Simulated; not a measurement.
## WN: geometry relaxation (part 1 of 2)

- system: WN (2 atoms in the cell)
- method: DFT PBE, scalar-relativistic, plane waves, PAW, no spin polarisation

The structure was made by swapping elements on the sites of another compound; it need not be a known phase. It belongs to a series of runs on one base structure; here: Mo -> W, P -> N on all its sites, cell and atoms relaxed. Figures and captions count atoms from 1; the log counts them from 0 in places.

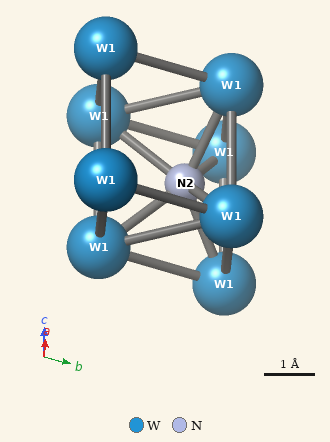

Figure 1. The structure as given in the input (ball-and-stick view of the cell of the calculation, seen at an oblique angle; atoms are numbered from 1 in the order of the input). Near neighbours in the crystal (not all of them lie inside the picture): W has 6 N at 2.28 Å and 8 W at 2.96 to 3.01 Å; N has 6 W at 2.28 Å.

Results in brief:

| quantity | value |
| --- | --- |
| outcome | converged |
| space group (tolerance 0.01 Å) | P-6m2 (187) |
| electrons treated | 19 |
| free energy | −10768.9390 eV |
| Fermi energy | 22.543 eV |
| gap on the k-point mesh | none (metallic) |
| pressure | −0.29 GPa |
| final volume | 20.69 Å³ |
| largest force (length of the vector) at the end | under 0.001 eV/Å |
| final cell | a = 2.856 Å, b = 2.856 Å, c = 2.929 Å, α = 90.00°, β = 90.00°, γ = 120.00° |
| hardware | 1 thread of Intel Xeon @ 2.50GHz (Skylake/Cascade Lake), 12 GiB of memory available, shared host |
| wall time | 7.9 s |
| peak memory | 0.36 GiB |

Notes:

Spin–orbit coupling is left out, which matters for W. The cell holds an odd number of electrons but the run has no spin polarisation, so it comes out as a metal.

The input:
```yaml
crystal:
  lattice:
    - [3.0054232683, 0.0, 0.0]
    - [-1.5027116342, 2.6027728994, 0.0]
    - [0.0, 0.0, 2.9629376227]
  atoms:
    - { symbol: W, position: [0.0, 0.0, 0.0] }
    - { symbol: "N", position: [0.3333333333, 0.6666666667, 0.5] }
basis:
  ecutwfc: 420
kpoints:
  mp_grid: { grid: [6, 6, 6] }
hamiltonian:
  xc: pbe
scf:
  occupations: { method: gaussian, width: 0.1 }
output:
  forces: true
  stress: true
  eigenvalues: true
relax:
  adjacent_minimum: "off"
  f_tol: 0.05
  max_steps: 60
  cell: { stress_tol: 0.5 }
```

Launch command:
```bash
dft run input.yaml --threads 1 --pin off --max-ram 2560MiB --backend cpu --events-out ev --progress --plain --runs-dir out
```

Output:
```
Engine: dft, x86_64-unknown-linux-gnu
Pseudopotentials: kind: paw
Pseudopotential: W, paw, valence charge 14, recommended cutoff 420 eV (normal), W.paw
Pseudopotential: N, paw, valence charge 5, recommended cutoff 420 eV (normal), N.paw
Functional definition: PBE
  parameter kappa = 0.804
  parameter beta = 0.06672455060314922
  exchange = pbe_x(kappa = kappa, mu = beta*pi^2/3)
  correlation = pbe_c(beta = beta)
Crystal: 2 atoms, lattice volume = 23.177 Å³
Basis set: ecut = 420 eV, 405 PW (Γ), exchange–correlation on 48×48×40 points (8 copies of the dense FFT grid, shifted against one another)
Bands: 14, of which v1, the nominal top of the filled ones, is band 10 counted from 1 (9 counted from 0)
Symmetry: 12 space group operations
Space group: P-6m2 (ITA 187), of the structure as read, at distance tolerance 2.9e-5 Å
k-points: 28 of 216 (time reversal used)
Non-local potential: W, projectors of the file, l = 0: 3, l = 1: 2, l = 2: 2, l = 3: 1
Non-local potential: N, projectors of the file, l = 0: 2, l = 1: 2, l = 2: 1
PAW form: soft (Blöchl's): semilocal exchange-correlation on the pseudo side does not see the compensation charge
PAW one-centre angular grid: W, 590 points (default); XC on 64 Gauss nodes
PAW one-centre angular grid: N, 110 points (default); XC on 64 Gauss nodes
Initial density: superposition of atomic densities (neutral atoms: chi_scale 0, normalization atom), corrected by the library's trained network
Initial wavefunctions: pseudopotential atomic-orbital guess
Functional: x = pbe(κ = 0.804, μ = 0.2195149727645171), c = pbe(β = 0.06672455060314922)
SCF iter   1: F=—  HF=-10768.654606 eV  |F-HF|=—  |Δ(HF+E_count)|=         —  Δρ=1.24e-2  dr2=2.67e-2  ethr=1.77e-3  ⟨swp⟩=5.0  Hψ=1842  notcnv=0
preconditioner: auto → none  [metal: Δε(μ)=0.088 eV  Ē_g=10.081 eV  σ=0.100 eV  W_gap=0.47  n_scr=8 (ndim 8)  ℏωp=25.6 eV  f_vac=0.000  D(μ)=2.39/eV (n_scr^D=28)  sad-step TF]
SCF iter   2: F=—  HF=-10768.653083 eV  |F-HF|=—  |Δ(HF+E_count)|=   1.52e-3  Δρ=7.79e-3  dr2=1.21e-2  ethr=1.40e-4  ⟨swp⟩=1.0  Hψ=616  notcnv=0
SCF iter   3: F=—  HF=-10768.651016 eV  |F-HF|=—  |Δ(HF+E_count)|=   2.07e-3  Δρ=6.87e-4  dr2=4.41e-5  ethr=6.39e-5  ⟨swp⟩=2.8  Hψ=586  notcnv=0
SCF iter   4: F=—  HF=-10768.650994 eV  |F-HF|=—  |Δ(HF+E_count)|=   2.24e-5  Δρ=1.37e-4  dr2=4.57e-6  ethr=2.32e-7  ⟨swp⟩=2.0  Hψ=600  notcnv=0
iter 5 did not close the SCF: its close was put off for the readings that it lacked (scf_convergence_deferred on its scf_iter line)
SCF iter   5: F=-10768.650992 eV  HF=-10768.650992 eV  |F-HF|=8.96e-9  |Δ(HF+E_count)|=   1.50e-6  Δρ=1.78e-5  dr2=3.96e-8  ethr=2.40e-8  ⟨swp⟩=2.0  Hψ=615  notcnv=0
SCF iter   6: F=-10768.650992 eV  HF=-10768.650992 eV  |F-HF|=6.37e-11  |Δ(HF+E_count)|=   2.42e-8  Δρ=3.53e-6  dr2=1.54e-9  ethr=2.08e-10  ⟨swp⟩=4.5  Hψ=1719  notcnv=0
SCF 1 converged in 6 iterations: F = -10768.650992 eV  dr2 = 1.54e-9
  greatest PAW one-centre occupation: 1.000 electrons in one spin orbital (limit 2), on the W atom at site 0 (counted from 0), in its partial waves of l = 0
relax step   1: F+E_penalty+E_count = -10768.65099235 eV  Δ(F+E_penalty+E_count) = +0.000e0 eV  max|allowed force component| = 6.476e-17 eV/Å  Δτ_max = 0.0000 Å  P = -32.236 GPa  Ω = 23.177 Å³  (6 SCF iters, dr2 threshold 1.00e-7 eV, accepted)
Crystal: 2 atoms, lattice volume = 20.504 Å³
Initial density: handed on by an earlier stage of this run
Initial wavefunctions: those handed on with the density
iter 1 solved again at ethr=3.15e-4 eV; its pass at ethr=3.10e-3 eV (dr2=5.98e-2 eV) is discarded
SCF iter   1: F=—  HF=-10768.952925 eV  |F-HF|=—  |Δ(HF+E_count)|=         —  Δρ=1.76e-2  dr2=6.00e-2  ethr=3.15e-4  ⟨swp⟩=1.0  Hψ=2500  notcnv=0
preconditioner: auto → none  [metal: Δε(μ)=0.024 eV  Ē_g=11.403 eV  σ=0.100 eV  W_gap=0.14  n_scr=8 (ndim 8)  ℏωp=27.2 eV  f_vac=0.000  D(μ)=2.73/eV (n_scr^D=40)]
SCF iter   2: F=—  HF=-10768.940822 eV  |F-HF|=—  |Δ(HF+E_count)|=   1.21e-2  Δρ=6.32e-3  dr2=8.56e-3  ethr=3.15e-4  ⟨swp⟩=2.4  Hψ=576  notcnv=0
SCF iter   3: F=—  HF=-10768.939445 eV  |F-HF|=—  |Δ(HF+E_count)|=   1.38e-3  Δρ=1.18e-3  dr2=2.50e-4  ethr=4.50e-5  ⟨swp⟩=2.0  Hψ=444  notcnv=0
SCF iter   4: F=—  HF=-10768.939438 eV  |F-HF|=—  |Δ(HF+E_count)|=   6.89e-6  Δρ=1.79e-4  dr2=2.93e-6  ethr=1.32e-6  ⟨swp⟩=2.3  Hψ=494  notcnv=0
SCF iter   5: F=—  HF=-10768.939419 eV  |F-HF|=—  |Δ(HF+E_count)|=   1.92e-5  Δρ=1.29e-5  dr2=1.22e-8  ethr=1.54e-8  ⟨swp⟩=2.2  Hψ=540  notcnv=0
SCF iter   6: F=-10768.939419 eV  HF=-10768.939419 eV  |F-HF|=3.75e-10  |Δ(HF+E_count)|=   1.25e-8  Δρ=2.77e-6  dr2=4.80e-10  ethr=6.42e-11  ⟨swp⟩=2.6  Hψ=1593  notcnv=0
SCF 2 converged in 6 iterations: F = -10768.939419 eV  dr2 = 4.80e-10
  greatest PAW one-centre occupation: 0.999 electrons in one spin orbital (limit 2), on the W atom at site 0 (counted from 0), in its partial waves of l = 0
relax step   2: F+E_penalty+E_count = -10768.93941895 eV  Δ(F+E_penalty+E_count) = -2.884e-1 eV  max|allowed force component| = 9.252e-17 eV/Å  Δτ_max = 0.0000 Å  P = +3.908 GPa  Ω = 20.504 Å³  energy of the carried Pulay correction = +7.479e-3 eV  (6 SCF iters, dr2 threshold 2.00e-7 eV, accepted)
Crystal: 2 atoms, lattice volume = 20.743 Å³
iter 1 solved again at ethr=3.12e-6 eV; its pass at ethr=3.10e-3 eV (dr2=5.93e-4 eV) is discarded
SCF iter   1: F=—  HF=-10768.942440 eV  |F-HF|=—  |Δ(HF+E_count)|=         —  Δρ=1.69e-3  dr2=5.29e-4  ethr=3.12e-6  ⟨swp⟩=2.0  Hψ=2350  notcnv=0
preconditioner: auto → none  [metal: Δε(μ)=0.094 eV  Ē_g=11.196 eV  σ=0.100 eV  W_gap=0.47  n_scr=8 (ndim 8)  ℏωp=27.0 eV  f_vac=0.000  D(μ)=2.33/eV (n_scr^D=28)]
SCF iter   2: F=—  HF=-10768.942326 eV  |F-HF|=—  |Δ(HF+E_count)|=   1.14e-4  Δρ=6.17e-4  dr2=7.13e-5  ethr=2.78e-6  ⟨swp⟩=2.8  Hψ=559  notcnv=0
SCF iter   3: F=—  HF=-10768.942298 eV  |F-HF|=—  |Δ(HF+E_count)|=   2.78e-5  Δρ=1.28e-4  dr2=2.09e-6  ethr=3.75e-7  ⟨swp⟩=2.2  Hψ=496  notcnv=0
iter 4 did not close the SCF: its close was put off for the readings that it lacked (scf_convergence_deferred on its scf_iter line)
SCF iter   4: F=-10768.942299 eV  HF=-10768.942299 eV  |F-HF|=4.55e-10  |Δ(HF+E_count)|=   4.53e-7  Δρ=1.60e-5  dr2=2.48e-8  ethr=1.10e-8  ⟨swp⟩=2.3  Hψ=533  notcnv=0
iter 5 did not close the SCF: its close was put off for the readings that it lacked (scf_convergence_deferred on its scf_iter line)
SCF iter   5: F=-10768.942299 eV  HF=-10768.942299 eV  |F-HF|=9.09e-11  |Δ(HF+E_count)|=   6.85e-9  Δρ=1.41e-6  dr2=3.19e-10  ethr=1.31e-10  ⟨swp⟩=2.5  Hψ=608  notcnv=0
SCF iter   6: F=-10768.942299 eV  HF=-10768.942299 eV  |F-HF|=1.27e-11  |Δ(HF+E_count)|=    0.00e0  Δρ=4.01e-7  dr2=8.06e-12  ethr=1.68e-12  ⟨swp⟩=1.0  Hψ=1125  notcnv=0
SCF 3 converged in 6 iterations: F = -10768.942299 eV  dr2 = 8.06e-12
relax step   3: F+E_penalty+E_count = -10768.94229883 eV  Δ(F+E_penalty+E_count) = -2.880e-3 eV  max|allowed force component| = 1.203e-16 eV/Å  Δτ_max = 0.0000 Å  P = -0.705 GPa  Ω = 20.743 Å³  energy of the carried Pulay correction = +6.783e-3 eV  (6 SCF iters, dr2 threshold 2.00e-7 eV, accepted)
Crystal: 2 atoms, lattice volume = 20.721 Å³
iter 1 solved again at ethr=1.10e-6 eV; its pass at ethr=3.10e-3 eV (dr2=2.09e-4 eV) is discarded
SCF iter   1: F=—  HF=-10768.942993 eV  |F-HF|=—  |Δ(HF+E_count)|=         —  Δρ=1.11e-3  dr2=2.21e-4  ethr=1.10e-6  ⟨swp⟩=2.0  Hψ=2386  notcnv=0
preconditioner: auto → none  [metal: Δε(μ)=0.108 eV  Ē_g=11.196 eV  σ=0.100 eV  W_gap=0.47  n_scr=8 (ndim 8)  ℏωp=27.1 eV  f_vac=0.000  D(μ)=2.08/eV (n_scr^D=20)]
SCF iter   2: F=—  HF=-10768.942934 eV  |F-HF|=—  |Δ(HF+E_count)|=   5.92e-5  Δρ=3.93e-4  dr2=1.84e-5  ethr=1.10e-6  ⟨swp⟩=2.6  Hψ=629  notcnv=0
SCF iter   3: F=—  HF=-10768.942911 eV  |F-HF|=—  |Δ(HF+E_count)|=   2.33e-5  Δρ=1.10e-4  dr2=1.02e-6  ethr=9.66e-8  ⟨swp⟩=2.0  Hψ=488  notcnv=0
iter 4 did not close the SCF: its close was put off for the readings that it lacked (scf_convergence_deferred on its scf_iter line)
SCF iter   4: F=-10768.942911 eV  HF=-10768.942911 eV  |F-HF|=2.09e-9  |Δ(HF+E_count)|=   3.42e-7  Δρ=6.81e-6  dr2=3.22e-9  ethr=5.36e-9  ⟨swp⟩=2.3  Hψ=513  notcnv=0
iter 5 did not close the SCF: its close was put off for the readings that it lacked (scf_convergence_deferred on its scf_iter line)
SCF iter   5: F=-10768.942911 eV  HF=-10768.942911 eV  |F-HF|=9.09e-12  |Δ(HF+E_count)|=   2.97e-9  Δρ=8.72e-7  dr2=3.95e-11  ethr=1.69e-11  ⟨swp⟩=2.2  Hψ=605  notcnv=0
SCF iter   6: F=-10768.942911 eV  HF=-10768.942911 eV  |F-HF|=3.64e-12  |Δ(HF+E_count)|=  2.36e-11  Δρ=9.61e-8  dr2=1.49e-12  ethr=1.00e-12  ⟨swp⟩=1.0  Hψ=917  notcnv=0
SCF 4 converged in 6 iterations: F = -10768.942911 eV  dr2 = 1.49e-12
relax step   4: F+E_penalty+E_count = -10768.94291132 eV  Δ(F+E_penalty+E_count) = -6.125e-4 eV  max|allowed force component| = 1.388e-16 eV/Å  Δτ_max = 0.0000 Å  P = -0.573 GPa  Ω = 20.721 Å³  energy of the carried Pulay correction = +6.857e-3 eV  (6 SCF iters, dr2 threshold 2.00e-7 eV, accepted)
Crystal: 2 atoms, lattice volume = 20.694 Å³
iter 1 solved again at ethr=7.71e-8 eV; its pass at ethr=3.10e-3 eV (dr2=1.47e-5 eV) is discarded
SCF iter   1: F=—  HF=-10768.943158 eV  |F-HF|=—  |Δ(HF+E_count)|=         —  Δρ=3.40e-4  dr2=1.94e-5  ethr=7.71e-8  ⟨swp⟩=3.0  Hψ=2354  notcnv=0
preconditioner: auto → none  [metal: Δε(μ)=0.111 eV  Ē_g=11.212 eV  σ=0.100 eV  W_gap=0.49  n_scr=8 (ndim 8)  ℏωp=27.1 eV  f_vac=0.000  D(μ)=2.14/eV (n_scr^D=22)]
SCF iter   2: F=—  HF=-10768.943130 eV  |F-HF|=—  |Δ(HF+E_count)|=   2.77e-5  Δρ=1.19e-4  dr2=1.33e-6  ethr=7.71e-8  ⟨swp⟩=2.9  Hψ=638  notcnv=0
iter 3 did not close the SCF: its close was put off for the readings that it lacked (scf_convergence_deferred on its scf_iter line)
SCF iter   3: F=-10768.943131 eV  HF=-10768.943131 eV  |F-HF|=5.10e-8  |Δ(HF+E_count)|=   1.84e-7  Δρ=3.57e-5  dr2=7.82e-8  ethr=7.00e-9  ⟨swp⟩=2.5  Hψ=552  notcnv=0
iter 4 did not close the SCF: its close was put off for the readings that it lacked (scf_convergence_deferred on its scf_iter line)
SCF iter   4: F=-10768.943131 eV  HF=-10768.943131 eV  |F-HF|=2.55e-11  |Δ(HF+E_count)|=   5.90e-8  Δρ=2.21e-6  dr2=4.79e-10  ethr=4.12e-10  ⟨swp⟩=2.2  Hψ=618  notcnv=0
iter 5 did not close the SCF: its close was put off for the readings that it lacked (scf_convergence_deferred on its scf_iter line)
SCF iter   5: F=-10768.943131 eV  HF=-10768.943131 eV  |F-HF|=1.82e-12  |Δ(HF+E_count)|=  1.06e-10  Δρ=3.86e-7  dr2=1.67e-11  ethr=2.52e-12  ⟨swp⟩=2.6  Hψ=608  notcnv=0
SCF iter   6: F=-10768.943131 eV  HF=-10768.943131 eV  |F-HF|=9.09e-12  |Δ(HF+E_count)|=  1.82e-12  Δρ=5.04e-8  dr2=2.45e-13  ethr=1.00e-12  ⟨swp⟩=1.0  Hψ=896  notcnv=0
SCF 5 converged in 6 iterations: F = -10768.943131 eV  dr2 = 2.45e-13
relax step   5: F+E_penalty+E_count = -10768.94313057 eV  Δ(F+E_penalty+E_count) = -2.193e-4 eV  max|allowed force component| = 5.551e-17 eV/Å  Δτ_max = 0.0000 Å  P = -0.001 GPa  Ω = 20.694 Å³  energy of the carried Pulay correction = +6.932e-3 eV  (6 SCF iters, dr2 threshold 2.00e-7 eV, accepted)
Basis set: ecut = 420 eV, 405 PW (Γ), exchange–correlation on 40×40×40 points (8 copies of the dense FFT grid, shifted against one another)
Initial wavefunctions: pseudopotential atomic-orbital guess (no wavefunctions were taken with the density)
iter 1 solved again at ethr=7.04e-8 eV; its pass at ethr=3.10e-3 eV (dr2=1.34e-5 eV) is discarded
```
